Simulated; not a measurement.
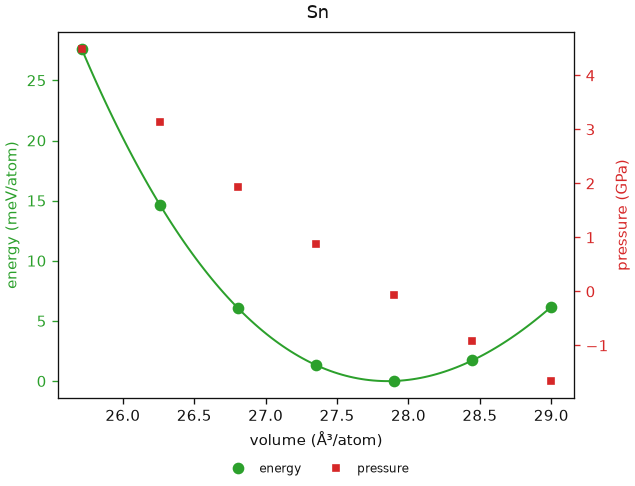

The plot gives the computed energy and pressure against volume for Sn, space group I4/mmm (No. 139).

Structure:
```
Sn
1.0
    -2.02919    2.02919    1.66076
     2.02919   -2.02919    1.66076
     2.02919    2.02919   -1.66076
Sn
1
Direct
  0.00000 0.00000 0.00000
```

Computed with an electronic-structure code: all-electron LAPW DFT, no spin polarisation; energies at scaled volumes of the given cell, shape and fractions fixed, counted from the fit's minimum, third-order Birch-Murnaghan fit. Level: PBE.

k mesh 10×10×10; occupations Fermi–Dirac; smearing width 0.05 eV; potentials all electron LAPW, scalar relativistic; program settings basis error eV/atom 0.0005.

Question: What equilibrium volume and bulk modulus follow from the curve?

Answer: A third-order Birch–Murnaghan fit gives V0 = 27.85 Å³/atom, B0 = 45.6 GPa and B′ = 5.1.

Question: How does the pressure vary with volume?

Answer: It falls from 4.49 GPa at volume 25.71 Å³/atom to −1.66 GPa at 28.99 Å³/atom, and changes sign near 27.86 Å³/atom.

Note: the atomic fractions, and in a volume scan the shape, are frozen while scaling, which makes layered, chain and framework solids too stiff.

Timing: the PBE equation of state behind this took 49 s of wall time on one thread of Arm Neoverse V1. The host was shared, and the program was a development build.
